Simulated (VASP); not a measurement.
Geometry relaxation, with input and output: Mo (part 2 of 2)

Mo (Im-3m, 1 atom in the cell); Kohn-Sham DFT of a periodic cell, PBE with D3(BJ), VASP PAW PBE potentials, recommended, no spin polarisation (VASP 6.6.1); cutoff 600 eV, 10×10×10 k-mesh, fermi-dirac of 0.05 eV. The structure derives from a Materials Project entry.

Geometry of the input (Å; fractional positions):
```
-1.5838  1.5838  1.5838
1.5838  -1.5838  1.5838
1.5838  1.5838  -1.5838
Mo 0.0000  0.0000  0.0000
```

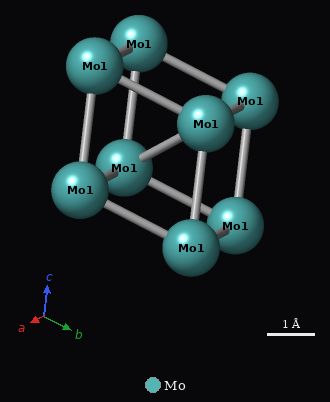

The geometry at step 2 of the log (ball-and-stick view of the cell of the calculation, seen slightly off an axis; atoms are numbered from 1 in the order of the input).

## Parts of OUTCAR, continued
```
  energy without entropy =      -10.91359986  energy(sigma->0) =      -10.91808912

------------------------ aborting loop because EDIFF is reached ----------------------------------------

 Edisp (eV)   -0.70160

 E8    (eV) :    -0.3305

  FORCE on cell =-STRESS in cart. coord.  units (eV):
  Direction    XX          YY          ZZ          XY          YZ          ZX
  --------------------------------------------------------------------------------------
  -------------------------------------------------------------------------------------
  Total      -0.89461    -0.89461    -0.89461     0.00000    -0.00000     0.00000
  in kB     -90.19332   -90.19332   -90.19332     0.00000    -0.00000     0.00000
  external pressure =      -90.19 kB  Pullay stress =        0.00 kB

 VOLUME and BASIS-vectors are now :
 -----------------------------------------------------------------------------
  energy-cutoff  :      600.00
  volume of cell :       15.89
      direct lattice vectors                 reciprocal lattice vectors
    -1.583808972  1.583808972  1.583808972     0.000000000  0.315694638  0.315694638
     1.583808972 -1.583808972  1.583808972     0.315694638  0.000000000  0.315694638
     1.583808972  1.583808972 -1.583808972     0.315694638  0.315694638  0.000000000

 POSITION                                       TOTAL-FORCE (eV/Angst)
 -----------------------------------------------------------------------------------
      0.00000      0.00000      0.00000        -0.000000      0.000000      0.000000
 -----------------------------------------------------------------------------------
    total drift:                               -0.000000     -0.000000      0.000000

  FREE ENERGIE OF THE ION-ELECTRON SYSTEM (eV)
  ---------------------------------------------------
  free  energy   TOTEN  =       -11.6241797260 eV

  energy  without entropy=      -11.6152012228  energy(sigma->0) =      -11.61969047

--------------------------------------- Ionic step        2  -------------------------------------------

 number of electron      14.0000002 magnetization

------------------------ aborting loop because EDIFF is reached ----------------------------------------

 Edisp (eV)   -0.80573

 E8    (eV) :    -0.3805

  FORCE on cell =-STRESS in cart. coord.  units (eV):
  Direction    XX          YY          ZZ          XY          YZ          ZX
  --------------------------------------------------------------------------------------
  -------------------------------------------------------------------------------------
  Total       2.82273     2.82273     2.82273     0.00000     0.00000     0.00000
  in kB     324.85673   324.85673   324.85673     0.00000     0.00000     0.00000
  external pressure =      324.86 kB  Pullay stress =        0.00 kB

 VOLUME and BASIS-vectors are now :
 -----------------------------------------------------------------------------
  energy-cutoff  :      600.00
  volume of cell :       13.92
      direct lattice vectors                 reciprocal lattice vectors
    -1.515454617  1.515454617  1.515454617     0.000000000  0.329933998  0.329933998
     1.515454617 -1.515454617  1.515454617     0.329933998  0.000000000  0.329933998
     1.515454617  1.515454617 -1.515454617     0.329933998  0.329933998  0.000000000

 POSITION                                       TOTAL-FORCE (eV/Angst)
 -----------------------------------------------------------------------------------
     -0.00000      0.00000      0.00000        -0.000000      0.000000     -0.000000
 -----------------------------------------------------------------------------------
    total drift:                               -0.000000      0.000000      0.000000

  FREE ENERGIE OF THE ION-ELECTRON SYSTEM (eV)
  ---------------------------------------------------
  free  energy   TOTEN  =       -11.5085302832 eV

  energy  without entropy=      -11.5024549371  energy(sigma->0) =      -11.50549261

--------------------------------------- Ionic step        3  -------------------------------------------

 number of electron      14.0000001 magnetization

------------------------ aborting loop because EDIFF is reached ----------------------------------------

 Edisp (eV)   -0.72719

 E8    (eV) :    -0.3428

  FORCE on cell =-STRESS in cart. coord.  units (eV):
  Direction    XX          YY          ZZ          XY          YZ          ZX
  --------------------------------------------------------------------------------------
  -------------------------------------------------------------------------------------
  Total      -0.03717    -0.03717    -0.03717     0.00000    -0.00000     0.00000
  in kB      -3.87778    -3.87778    -3.87778     0.00000    -0.00000     0.00000
  external pressure =       -3.88 kB  Pullay stress =        0.00 kB

 VOLUME and BASIS-vectors are now :
 -----------------------------------------------------------------------------
  energy-cutoff  :      600.00
  volume of cell :       15.36
      direct lattice vectors                 reciprocal lattice vectors
    -1.565844697  1.565844697  1.565844697     0.000000000  0.319316469  0.319316469
     1.565844697 -1.565844697  1.565844697     0.319316469  0.000000000  0.319316469
     1.565844697  1.565844697 -1.565844697     0.319316469  0.319316469  0.000000000

 POSITION                                       TOTAL-FORCE (eV/Angst)
 -----------------------------------------------------------------------------------
     -0.00000      0.00000      0.00000        -0.000000      0.000000     -0.000000
 -----------------------------------------------------------------------------------
    total drift:                               -0.000000      0.000000      0.000000

  FREE ENERGIE OF THE ION-ELECTRON SYSTEM (eV)
  ---------------------------------------------------
  free  energy   TOTEN  =       -11.6403421677 eV

  energy  without entropy=      -11.6325271391  energy(sigma->0) =      -11.63643465

--------------------------------------- Ionic step        4  -------------------------------------------

 number of electron      14.0000001 magnetization

 Free energy of the ion-electron system (eV)
  ---------------------------------------------------
  ext. energy  EPLUGINS =         0.00000000
  ---------------------------------------------------
  free energy    TOTEN  =       -10.91221742 eV

  energy without entropy =      -10.90443915  energy(sigma->0) =      -10.90832829

 E-fermi :  13.0214     XC(G=0): -13.4940     alpha+bet :-20.3709

 val. band max:       13.0048377550   @ k =  -0.3000   0.3000   0.3000
 cond. band min:      13.0277126373   @ k =  -0.2000   0.2000   0.2000
 fundamental gap:      0.0228748824
 Fermi energy:        13.0214087429

 k-point     1 :       0.0000    0.0000    0.0000
  band No.  band energies     occupation
      1     -48.3560      2.00000
      2     -21.5797      2.00000
      3     -21.5797      2.00000
      4     -21.5797      2.00000
      5       5.6050      2.00000
      6      11.5134      2.00000
      7      11.5134      2.00000
      8      11.5134      2.00000
      9      14.6110      0.00000
     10      14.6110      0.00000
     11      27.7614      0.00000

 k-point     2 :       0.1000    0.0000    0.0000
  band No.  band energies     occupation
      1     -48.3293      2.00000
      2     -21.7317      2.00000
      3     -21.6265      2.00000
      4     -21.5809      2.00000
      5       6.0469      2.00000
      6      11.2647      2.00000
      7      11.4603      2.00000
      8      11.9369      2.00000
      9      14.2798      0.00000
     10      14.6199      0.00000
     11      28.0733      0.00000

 k-point     3 :       0.2000    0.0000    0.0000
  band No.  band energies     occupation
      1     -48.2587      2.00000
      2     -22.1185      2.00000
      3     -21.7471      2.00000
      4     -21.5841      2.00000
      5       7.1130      2.00000
      6      10.6752      2.00000
      7      11.2622      2.00000
      8      13.1491      0.14441
      9      13.9872      0.00000
     10      14.6929      0.00000
     11      28.2602      0.00000

 k-point     4 :       0.3000    0.0000    0.0000
  band No.  band energies     occupation
      1     -48.1702      2.00000
      2     -22.5772      2.00000
      3     -21.8931      2.00000
      4     -21.5883      2.00000
      5       7.8037      2.00000
      6      10.0400      2.00000
      7      11.7429      2.00000
      8      14.2593      0.00000
      9      14.8915      0.00000
     10      14.9496      0.00000
     11      27.0313      0.00000

 k-point     5 :       0.4000    0.0000    0.0000
  band No.  band energies     occupation
      1     -48.0976      2.00000
      2     -22.9345      2.00000
      3     -22.0086      2.00000
      4     -21.5917      2.00000
      5       7.6302      2.00000
      6       9.5824      2.00000
      7      13.3927      0.00119
      8      14.6840      0.00000
      9      15.1614      0.00000
     10      16.8585      0.00000
     11      25.5181      0.00000

 [... the levels of 18 k-points are left out ...]

 k-point    24 :      -0.3000    0.3000    0.1000
  band No.  band energies     occupation
      1     -48.1486      2.00000
      2     -22.5560      2.00000
      3     -21.9452      2.00000
      4     -21.6987      2.00000
      5       8.1963      2.00000
      6      10.4648      2.00000
      7      11.2139      2.00000
      8      13.4570      0.00033
      9      14.8140      0.00000
     10      15.6611      0.00000
     11      27.2920      0.00000

 [... further k-points ...]

------------------------ aborting loop because EDIFF is reached ----------------------------------------

 Edisp (eV)   -0.72815

 E8    (eV) :    -0.3432

  FORCE on cell =-STRESS in cart. coord.  units (eV):
  Direction    XX          YY          ZZ          XY          YZ          ZX
  --------------------------------------------------------------------------------------
  -------------------------------------------------------------------------------------
  Total      -0.00337    -0.00337    -0.00337     0.00000    -0.00000     0.00000
  in kB      -0.35172    -0.35172    -0.35172     0.00000    -0.00000     0.00000
  external pressure =       -0.35 kB  Pullay stress =        0.00 kB

 VOLUME and BASIS-vectors are now :
 -----------------------------------------------------------------------------
  energy-cutoff  :      600.00
  volume of cell :       15.34
      direct lattice vectors                 reciprocal lattice vectors
    -1.565189801  1.565189801  1.565189801     0.000000000  0.319450075  0.319450075
     1.565189801 -1.565189801  1.565189801     0.319450075  0.000000000  0.319450075
     1.565189801  1.565189801 -1.565189801     0.319450075  0.319450075  0.000000000

 POSITION                                       TOTAL-FORCE (eV/Angst)
 -----------------------------------------------------------------------------------
     -0.00000      0.00000      0.00000         0.000000      0.000000     -0.000000
 -----------------------------------------------------------------------------------
    total drift:                               -0.000000      0.000000      0.000000

  FREE ENERGIE OF THE ION-ELECTRON SYSTEM (eV)
  ---------------------------------------------------
  free  energy   TOTEN  =       -11.6403688391 eV

  energy  without entropy=      -11.6325905746  energy(sigma->0) =      -11.63647971

 reached required accuracy - stopping structural energy minimisation
```

## CONTCAR
```
Mo
   1.00000000000000
    -1.5651898013212506    1.5651898013212506    1.5651898013212506
     1.5651898013212506   -1.5651898013212506    1.5651898013212506
     1.5651898013212506    1.5651898013212506   -1.5651898013212506
  Mo
     1
Direct
     0.0000000000000000    0.0000000000000000    0.0000000000000000

  0.00000000E+00  0.00000000E+00  0.00000000E+00
```

## Trajectory as extended XYZ (Å, eV, eV/Å), 4 frames, from step=0 to step=3
```
1
Lattice="-1.5838 1.5838 1.5838 1.5838 -1.5838 1.5838 1.5838 1.5838 -1.5838" Properties=species:S:1:pos:R:3:forces:R:3 step=0 energy=-11.62418
Mo    0.0000    0.0000    0.0000    0.0000   0.0000   0.0000
1
Lattice="-1.5155 1.5155 1.5155 1.5155 -1.5155 1.5155 1.5155 1.5155 -1.5155" Properties=species:S:1:pos:R:3:forces:R:3 step=1 energy=-11.50853
Mo    0.0000    0.0000    0.0000    0.0000   0.0000   0.0000
1
Lattice="-1.5658 1.5658 1.5658 1.5658 -1.5658 1.5658 1.5658 1.5658 -1.5658" Properties=species:S:1:pos:R:3:forces:R:3 step=2 energy=-11.64034
Mo    0.0000    0.0000    0.0000    0.0000   0.0000   0.0000
1
Lattice="-1.5652 1.5652 1.5652 1.5652 -1.5652 1.5652 1.5652 1.5652 -1.5652" Properties=species:S:1:pos:R:3:forces:R:3 step=3 energy=-11.64037
Mo    0.0000    0.0000    0.0000    0.0000   0.0000   0.0000
```

## Summary

```csv
quantity,value
outcome,converged
space group (tolerance 0.01 Å),Im-3m (229)
electrons treated,14
free energy,−11.6404 eV
dispersion energy,−0.7281 eV
Fermi energy,13.021 eV
gap on the k-point mesh,none (metallic)
pressure,−0.04 GPa
final volume,15.34 Å³
largest force (length of the vector) at the end,under 0.001 eV/Å
final cell,"a = 2.711 Å, b = 2.711 Å, c = 2.711 Å, α = 109.47°, β = 109.47°, γ = 109.47°"
```

Hardware: one MPI rank of AMD EPYC 7R13 (Zen 3). The host was shared with other jobs.
